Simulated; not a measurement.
## Single-point calculation of HfN

The run: single-point calculation of HfN (P3m1, 12 atoms in the cell). Method and program: DFT PBEsol, scalar-relativistic, plane waves, PAW, no spin polarisation.

The structure derives from an entry of the Crystallography Open Database. It belongs to a series of runs on one base structure; here: the crystal opened by +0.50 A across the cut. Figures and captions count atoms from 1; the log counts them from 0 in places.

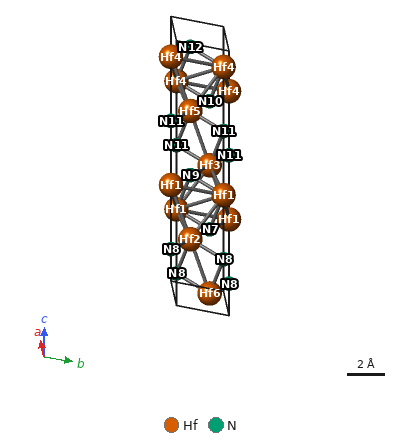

Figure 1. The input geometry (ball-and-stick view of the cell of the calculation, set on other vectors, seen at an oblique angle; atoms are numbered from 1 in the order of the input). An atom can appear more than once, as a periodic image. Near neighbours in the periodic cell (some may lie outside the picture): Hf has 12 Hf at 3.18 Å and 6 N at 2.25 Å; Hf has 9 Hf at 3.18 Å and 6 N at 2.25 to 2.57 Å; N has 6 Hf at 2.25 to 2.57 Å.

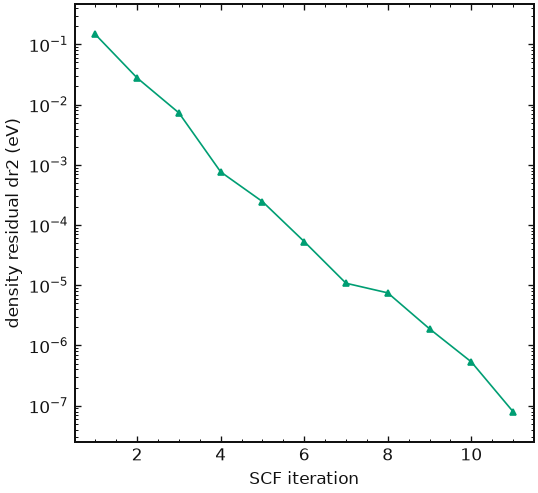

Figure 2. Convergence of the self-consistent field: density residual dr2 against the SCF iteration. The residual falls at every step.

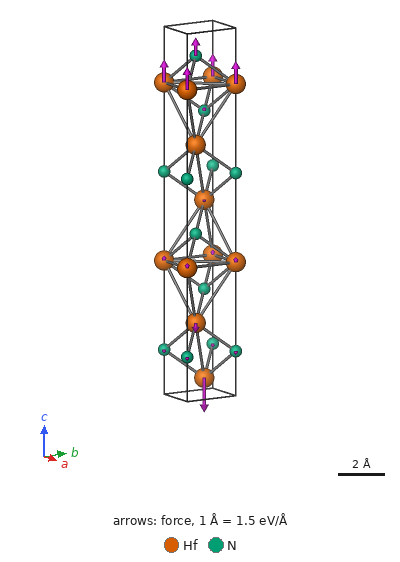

Figure 3. Forces on the atoms as pink arrows (ball-and-stick view of the cell of the calculation, set on other vectors, seen slightly off an axis); the smallest are left out. The largest act on Hf6 (2.29 eV/Å); Hf4 (1.52 eV/Å); N12 (1.21 eV/Å). Atoms are counted from 1 in the order of the input and aren't labelled in the picture. The geometry is not a stationary point of this energy.

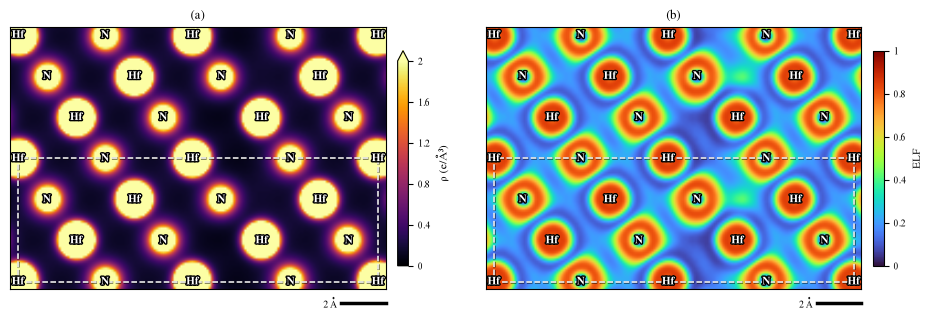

Figure 4. (a) valence charge density (pseudo); (b) electron localisation function on the (110) plane of the conventional cell. Atoms in the plane: Hf and N. Hf–N (2.25 Å): ρ is about 0.54 e/Å³ halfway; the ELF is about 0.20 at the midpoint (no shared pair; the contact is polar). Hf–Hf (3.18 Å): ρ at the midpoint is about 0.19 e/Å³; the ELF is about 0.15 at the midpoint; no localised pair between them. Hf–N (2.57 Å): ρ at the midpoint is about 0.26 e/Å³; the ELF is about 0.10 at the midpoint; a polar contact without a shared pair, in a metal. Away from the nuclei the density in this plane falls to 0.09 e/Å³ at its lowest. The strong features right at Hf lie inside the PAW spheres (semicore, d or f shells) and say nothing about bonding. The plotted fields are those of the smooth pseudo-waves, so they aren't physical inside the PAW spheres.

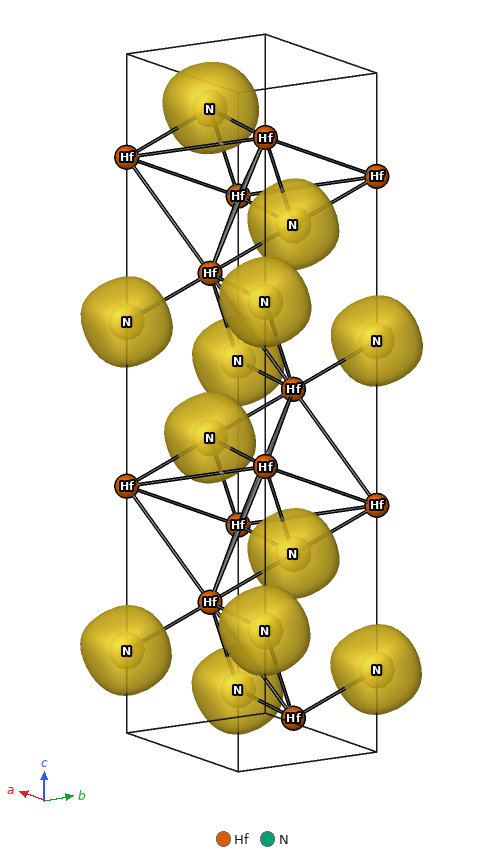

Figure 5. Isosurface of the electron localisation function at 0.6 (yellow), seen at an oblique angle. Only the valence region is drawn (cores and ρ < 0.01 e/Å³ removed). Sticks mark near contacts. The outline is the cell set on symmetry axes. Along the contacts the grid gives the following. Hf–N (2.25 Å): the ELF is about 0.20 at the midpoint; a polar contact without a shared pair, in a metal. Hf–Hf (3.18 Å): the ELF is about 0.15 at the midpoint; no shared electron pair.

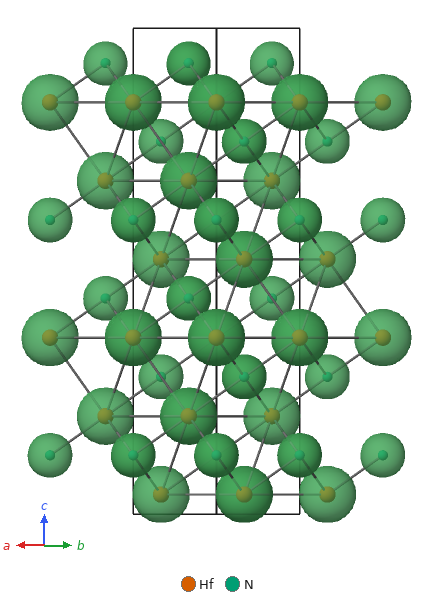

Figure 6. Isosurface of the valence pseudo-density at 1 e/Å³ (green), seen along [110]. Sticks mark near contacts. The outline is the cell set on symmetry axes. At this value the density breaks into separate islands; it holds about 80 % of the electrons treated as valence (semicore included). It is pinched off along the Hf–N (2.25 Å), Hf–Hf (3.18 Å) and Hf–N (2.57 Å) contacts. On the grid the lowest density along these lines, outside the cores, is 0.52 e/Å³ (Hf–N, 2.25 Å), 0.19 e/Å³ (Hf–Hf, 3.18 Å) and 0.26 e/Å³ (Hf–N, 2.57 Å).

The input that produced these results follows, with the program's output.

**Input**
```yaml
crystal:
  lattice:
    - [2.2507757577, -2.2507757577, 0.0]
    - [2.2507757577, 0.0, -2.2507757577]
    - [9.2917781652, 9.2917781652, 9.2917781652]
  atoms:
    - { symbol: Hf, position: [1.0, 0.0, 0.3633495738] }
    - { symbol: Hf, position: [0.3333333333, 0.3333333333, 0.2018608744] }
    - { symbol: Hf, position: [0.6666666667, 0.6666666667, 0.5248382733] }
    - { symbol: Hf, position: [1.0, 1.0, 0.8478156723] }
    - { symbol: Hf, position: [0.3333333333, 0.3333333333, 0.6863269728] }
    - { symbol: Hf, position: [0.6666666667, 0.6666666667, 0.0403721749] }
    - { symbol: "N", position: [0.6666666667, 0.6666666667, 0.2826052241] }
    - { symbol: "N", position: [0.0, 0.0, 0.1211165246] }
    - { symbol: "N", position: [0.3333333333, 0.3333333333, 0.4440939236] }
    - { symbol: "N", position: [0.6666666667, 0.6666666667, 0.7670713225] }
    - { symbol: "N", position: [1.0, 1.0, 0.6055826231] }
    - { symbol: "N", position: [0.3333333333, 0.3333333333, 0.928560022] }
basis:
  ecutwfc: 420
kpoints:
  mp_grid: { grid: [21, 21, 4] }
hamiltonian:
  xc: pbesol
scf:
  occupations: { method: gaussian, width: 0.15 }
output:
  forces: true
  stress: true
  eigenvalues: true
  write_density: true
  write_potential: true
  elf: true
  volumetric_format: npy
```

Run as:
```bash
dft run input.yaml --threads 2 --pin off --max-ram 5120MiB --backend cpu --events-out ev --progress --plain --runs-dir out
```

**Log**
```
Engine: dft, x86_64-unknown-linux-gnu
Pseudopotentials: kind: paw
Pseudopotential: Hf, paw, valence charge 26, recommended cutoff 420 eV (normal), Hf.paw
Pseudopotential: N, paw, valence charge 5, recommended cutoff 420 eV (normal), N.paw
Functional definition: PBEsol
  exchange = pbesol_x
  correlation = pbesol_c
Crystal: 12 atoms, lattice volume = 141.216 Å³
Basis set: ecut = 420 eV, 2777 PW (Γ), exchange–correlation on 48×48×216 points (8 copies of the dense FFT grid, shifted against one another)
Bands: 112, of which v1, the nominal top of the filled ones, is band 93 counted from 1 (92 counted from 0)
Symmetry: 6 space group operations
Space group: P3m1 (ITA 156), of the structure as read, at distance tolerance 5.2e-5 Å
k-points: 181 of 1764 (time reversal used)
Non-local potential: Hf, projectors of the file, l = 0: 3, l = 1: 2, l = 2: 2, l = 3: 3
Non-local potential: N, projectors of the file, l = 0: 2, l = 1: 2, l = 2: 1
PAW form: soft (Blöchl's): semilocal exchange-correlation on the pseudo side does not see the compensation charge
PAW frozen core: Hf, regenerated for the run's functional, and the local potential with it (the file was generated under x = pbe(κ = 0.804, μ = 0.2195149727645171), c = pbe(β = 0.06672455060314922))
PAW frozen core: N, regenerated for the run's functional, and the local potential with it (the file was generated under x = pbe(κ = 0.804, μ = 0.2195149727645171), c = pbe(β = 0.06672455060314922))
PAW one-centre angular grid: Hf, 590 points (default); XC on 64 Gauss nodes
PAW one-centre angular grid: N, 110 points (default); XC on 64 Gauss nodes
Initial density: superposition of atomic densities (neutral atoms: chi_scale 0, normalization atom), corrected by the library's trained network
Initial wavefunctions: pseudopotential atomic-orbital guess
Functional: x = pbesol(κ = 0.804, μ = 0.12345679012345678), c = pbesol(β = 0.046)
SCF iter   1: F=—  HF=-95880.612532 eV  |F-HF|=—  |Δ(HF+E_count)|=         —  Δρ=8.75e-3  dr2=1.46e-1  ethr=1.77e-3  ⟨swp⟩=4.6  Hψ=59886  notcnv=0  defer=10
preconditioner: auto → Kerker (q_TF=auto, 2.856 Å⁻¹)  [metal: Δε(μ)=0.004 eV  Ē_g=17.942 eV  σ=0.150 eV  W_gap=0.01  n_scr=68 (ndim 8)  ℏωp=41.2 eV  f_vac=0.000  D(μ)=3.62/eV (n_scr^D=10)]
SCF iter   2: F=—  HF=-95880.586061 eV  |F-HF|=—  |Δ(HF+E_count)|=   2.65e-2  Δρ=2.74e-3  dr2=2.77e-2  ethr=7.86e-5  ⟨swp⟩=2.0  Hψ=26022  notcnv=0  defer=10
SCF iter   3: F=—  HF=-95880.583285 eV  |F-HF|=—  |Δ(HF+E_count)|=   2.78e-3  Δρ=1.10e-3  dr2=7.28e-3  ethr=1.49e-5  ⟨swp⟩=1.9  Hψ=20019  notcnv=0  defer=10
SCF iter   4: F=—  HF=-95880.582839 eV  |F-HF|=—  |Δ(HF+E_count)|=   4.47e-4  Δρ=5.27e-4  dr2=7.62e-4  ethr=3.91e-6  ⟨swp⟩=2.0  Hψ=28319  notcnv=0  defer=10
SCF iter   5: F=—  HF=-95880.582396 eV  |F-HF|=—  |Δ(HF+E_count)|=   4.43e-4  Δρ=2.41e-4  dr2=2.45e-4  ethr=4.10e-7  ⟨swp⟩=2.1  Hψ=29447  notcnv=0  defer=10
SCF iter   6: F=—  HF=-95880.582368 eV  |F-HF|=—  |Δ(HF+E_count)|=   2.80e-5  Δρ=1.05e-4  dr2=5.31e-5  ethr=1.32e-7  ⟨swp⟩=2.1  Hψ=30628  notcnv=0  defer=10
SCF iter   7: F=—  HF=-95880.582368 eV  |F-HF|=—  |Δ(HF+E_count)|=   6.82e-7  Δρ=4.87e-5  dr2=1.08e-5  ethr=2.85e-8  ⟨swp⟩=2.0  Hψ=30181  notcnv=0  defer=10
SCF iter   8: F=—  HF=-95880.582368 eV  |F-HF|=—  |Δ(HF+E_count)|=   4.88e-8  Δρ=2.83e-5  dr2=7.47e-6  ethr=5.80e-9  ⟨swp⟩=2.0  Hψ=35042  notcnv=0  defer=10
SCF iter   9: F=—  HF=-95880.582367 eV  |F-HF|=—  |Δ(HF+E_count)|=   1.58e-6  Δρ=1.28e-5  dr2=1.89e-6  ethr=4.02e-9  ⟨swp⟩=2.0  Hψ=30145  notcnv=0  defer=10
SCF iter  10: F=—  HF=-95880.582367 eV  |F-HF|=—  |Δ(HF+E_count)|=   2.21e-7  Δρ=7.56e-6  dr2=5.34e-7  ethr=1.02e-9  ⟨swp⟩=2.0  Hψ=29867  notcnv=0  defer=10
SCF iter  11: F=-95880.582367 eV  HF=-95880.582367 eV  |F-HF|=7.94e-8  |Δ(HF+E_count)|=   5.69e-9  Δρ=4.16e-6  dr2=7.96e-8  ethr=5.38e-11  ⟨swp⟩=13.9  Hψ=175848  notcnv=0
SCF 1 converged in 11 iterations: F = -95880.582367 eV  dr2 = 7.96e-8
  greatest PAW one-centre occupation: 0.998 electrons in one spin orbital (limit 2), on the Hf atom at site 5 (counted from 0), in its partial waves of l = 3
SCF converged after 11 iterations
Free energy (F): -95880.582367 eV
Harris-Foulkes:  -95880.582367 eV  (|F-HF|=7.94e-8)
Internal energy: -95880.541350 eV  (E = F + TS)
E sigma→0 (E₀):  -95880.561858 eV
Entropy (-TS):   -0.041016 eV (-3.418 meV/atom)
Fermi energy:    23.122511 eV
--- Per-component energies (eV) ---
  E_band       = 967.424828
  E_kinetic    = 3333.880644
  E_local      = -29536.529934  (includes V_loc(G=0)·N_el)
  E_nonlocal   = -7156.778756
  E_hartree    = 13989.923899
  E_xc         = -2150.712469
  E_vxc        = -2062.703042  (∫ρ·V_xc dr)
  E_paw        = -41575.845395  (= ΣΔE_a)
  E_vpaw       = 8409.713779  (= ΣTr[D̂ρ^β])
  E_aug_tail   = 0.000554  (compensation charges beyond the density's cutoff)
  E_ewald      = -32792.155035
  E_core_change = 7.675142  (= ΣΔE_core)
  E_smearing   = -0.041016  (= −TS)
  E_closure    = -0.000000  (closes the sum)
  Σ components = -95880.582367   (vs F -95880.582367, Δ=0.00e0)
--- Forces (eV/Å), atoms counted from 1 ---
  atom   1  Hf     0.19424930     0.19424930     0.19424930
  atom   2  Hf    -0.38949392    -0.38949392    -0.38949392
  atom   3  Hf    -0.10997948    -0.10997948    -0.10997948
  atom   4  Hf     0.87630939     0.87630939     0.87630939
  atom   5  Hf     0.08741272     0.08741272     0.08741272
  atom   6  Hf    -1.31962737    -1.31962737    -1.31962737
  atom   7  N      0.01586686     0.01586686     0.01586686
  atom   8  N     -0.14050856    -0.14050856    -0.14050856
  atom   9  N      0.00930128     0.00930128     0.00930128
  atom  10  N      0.14491059     0.14491059     0.14491059
  atom  11  N     -0.06900362    -0.06900362    -0.06900362
  atom  12  N      0.70053133     0.70053133     0.70053133
  max |Σ_I F_I| component: 3.15e-5 eV/Å
--- Stress (GPa, compression-positive) ---
       -5.239916      -2.297684      -2.297684
       -2.297684      -5.239916      -2.297684
       -2.297684      -2.297684      -5.239916
  P = ⅓ Tr σ = -5.2399 GPa (-52.399 kbar)
--- Band table (eV; the first three rows and the last of 181) ---
  k-point 0: bands = ["-39.6769", "-39.5166", "-39.5060", "-39.4906", "-39.4629", "-39.4296", "-8.8925", "-8.7240", "-8.5991", "-8.2914", "-8.1329", "-8.0839", "-8.0839", "-8.0035", "-8.0035", "-7.9767", "-7.9767", "-7.9655", "-7.9655", "-7.9530", "-7.9335", "-7.9335", "-7.9046", "-7.9046", "5.7085", "6.1693", "6.5730", "7.4454", "7.8280", "8.4273", "10.3626", "10.3649", "10.3649", "10.3807", "10.4088", "10.4088", "10.4483", "10.5357", "10.5402", "10.5402", "10.5568", "10.5646", "10.5646", "10.5705", "10.5720", "10.5781", "10.5781", "10.5899", "10.5992", "10.5992", "10.6090", "10.6135", "10.6135", "10.6135", "10.6276", "10.6276", "10.6383", "10.6383", "10.6474", "10.6500", "10.6563", "10.6563", "10.6607", "10.6629", "10.6629", "10.6748", "10.6767", "10.6795", "10.6963", "10.6963", "10.7222", "10.8067", "14.2682", "15.3132", "15.7545", "16.9650", "16.9650", "17.3867", "17.3867", "17.8862", "17.8862", "17.8957", "18.3499", "18.8573", "18.8573", "19.5174", "19.5174", "20.1501", "20.6304", "20.6304", "22.5037", "22.8423", "22.8423", "23.1361", "23.3729", "23.4936", "23.4936", "23.9216", "23.9216", "24.2857", "24.5418", "25.0317", "25.0546", "25.0546", "25.2953", "25.2953", "25.7272", "25.7272", "26.1020", "26.3452", "26.5481", "26.5481"]
  k-point 1: bands = ["-39.6769", "-39.5166", "-39.5059", "-39.4906", "-39.4629", "-39.4296", "-8.8860", "-8.7519", "-8.5587", "-8.3314", "-8.1030", "-8.0839", "-8.0839", "-8.0036", "-8.0036", "-7.9762", "-7.9762", "-7.9660", "-7.9660", "-7.9619", "-7.9334", "-7.9334", "-7.9046", "-7.9046", "5.7249", "6.1042", "6.6708", "7.3298", "7.9159", "8.4063", "10.3626", "10.3649", "10.3649", "10.3807", "10.4088", "10.4088", "10.4483", "10.5358", "10.5401", "10.5401", "10.5586", "10.5653", "10.5653", "10.5700", "10.5713", "10.5774", "10.5774", "10.5880", "10.5992", "10.5992", "10.6023", "10.6138", "10.6138", "10.6150", "10.6275", "10.6275", "10.6383", "10.6383", "10.6484", "10.6500", "10.6563", "10.6563", "10.6607", "10.6629", "10.6629", "10.6767", "10.6795", "10.6902", "10.6963", "10.6963", "10.7222", "10.7951", "14.3378", "15.0325", "16.1122", "16.9737", "16.9737", "17.3503", "17.3503", "17.4295", "17.9537", "17.9537", "18.7505", "18.7505", "18.8191", "19.6264", "19.6264", "19.9625", "20.5787", "20.5787", "22.5758", "22.8804", "22.8804", "23.0585", "23.3728", "23.3728", "23.4808", "24.0692", "24.0956", "24.0956", "24.7509", "24.9509", "24.9509", "25.1838", "25.2773", "25.2773", "25.7676", "25.9166", "25.9166", "26.0982", "26.2085", "26.2085"]
  k-point 2: bands = ["-39.6769", "-39.5166", "-39.5059", "-39.4907", "-39.4629", "-39.4296", "-8.8779", "-8.7750", "-8.5159", "-8.3748", "-8.0839", "-8.0839", "-8.0759", "-8.0036", "-8.0036", "-7.9757", "-7.9757", "-7.9734", "-7.9665", "-7.9665", "-7.9333", "-7.9333", "-7.9047", "-7.9047", "5.7447", "6.0477", "6.7760", "7.2141", "7.9884", "8.3810", "10.3626", "10.3649", "10.3649", "10.3807", "10.4088", "10.4088", "10.4483", "10.5359", "10.5399", "10.5399", "10.5618", "10.5661", "10.5661", "10.5680", "10.5708", "10.5766", "10.5766", "10.5853", "10.5990", "10.5991", "10.5991", "10.6140", "10.6140", "10.6153", "10.6275", "10.6275", "10.6383", "10.6383", "10.6487", "10.6500", "10.6563", "10.6563", "10.6607", "10.6630", "10.6630", "10.6767", "10.6795", "10.6963", "10.6963", "10.7084", "10.7222", "10.7798", "14.4499", "14.8058", "16.5069", "16.9831", "16.9831", "16.9904", "17.3171", "17.3171", "18.0265", "18.0265", "18.6485", "18.6485", "19.2783", "19.6269", "19.7275", "19.7275", "20.5193", "20.5193", "22.6578", "22.9298", "22.9298", "22.9862", "23.2706", "23.2706", "23.6158", "23.8796", "24.2919", "24.2919", "24.7444", "24.7444", "24.9509", "25.3884", "25.4467", "25.4467", "25.4973", "25.8019", "25.8019", "25.8305", "26.1827", "26.1827"]
  k-point 180: bands = ["-39.6298", "-39.4547", "-39.4529", "-39.4355", "-39.4324", "-39.3884", "-8.6579", "-8.6449", "-8.6403", "-8.6151", "-8.5907", "-8.5888", "-8.5032", "-8.4710", "-8.4694", "-8.4346", "-8.4188", "-8.3962", "-8.2481", "-8.1425", "-8.1406", "-8.1381", "-8.1160", "-8.0996", "7.4504", "7.5007", "7.5062", "7.5153", "7.5207", "8.7130", "10.3718", "10.3857", "10.3888", "10.4050", "10.4078", "10.4245", "10.4342", "10.5669", "10.5712", "10.5796", "10.5859", "10.5923", "10.5999", "10.6006", "10.6018", "10.6064", "10.6110", "10.6152", "10.6184", "10.6207", "10.6216", "10.6218", "10.6246", "10.6267", "10.6314", "10.6341", "10.6363", "10.6377", "10.6412", "10.6428", "10.6505", "10.6534", "10.6628", "10.6631", "10.6703", "10.6785", "10.6918", "10.6967", "10.7046", "10.7085", "10.7330", "10.7341", "15.9559", "15.9738", "15.9790", "15.9866", "16.4151", "16.4590", "17.4768", "17.5131", "17.5209", "17.5239", "17.5765", "17.6074", "17.6148", "17.6230", "17.6270", "17.8632", "18.4335", "18.5116", "23.5684", "23.7567", "23.8684", "23.8969", "23.9189", "24.3499", "25.0928", "25.1018", "25.2864", "25.4640", "25.5153", "26.1351", "27.0431", "27.1218", "27.2662", "27.5701", "27.6310", "27.7066", "28.1581", "28.7632", "28.8548", "28.9592"]
```

**Key numbers**

```json
{"quantity": "outcome", "value": "converged"}
{"quantity": "space group (tolerance 0.01 Å)", "value": "P3m1 (156)"}
{"quantity": "electrons treated", "value": "186"}
{"quantity": "free energy", "value": "−95880.5824 eV"}
{"quantity": "Fermi energy", "value": "23.123 eV"}
{"quantity": "gap on the k-point mesh", "value": "none (metallic)"}
{"quantity": "pressure", "value": "−5.24 GPa"}
{"quantity": "largest force (length of the vector)", "value": "2.286 eV/Å"}
{"quantity": "hardware", "value": "2 threads of Intel Xeon @ 2.90GHz (Ice Lake), 192 GiB of memory available, shared host"}
{"quantity": "wall time", "value": "3.4 min (CPU time 6.8 min)"}
{"quantity": "peak memory", "value": "2 GiB"}
```

**Notes**

Spin–orbit coupling is left out, which matters for Hf. The cell is under a tension of 5.2 GPa at this level, so it is not at its volume of zero pressure.
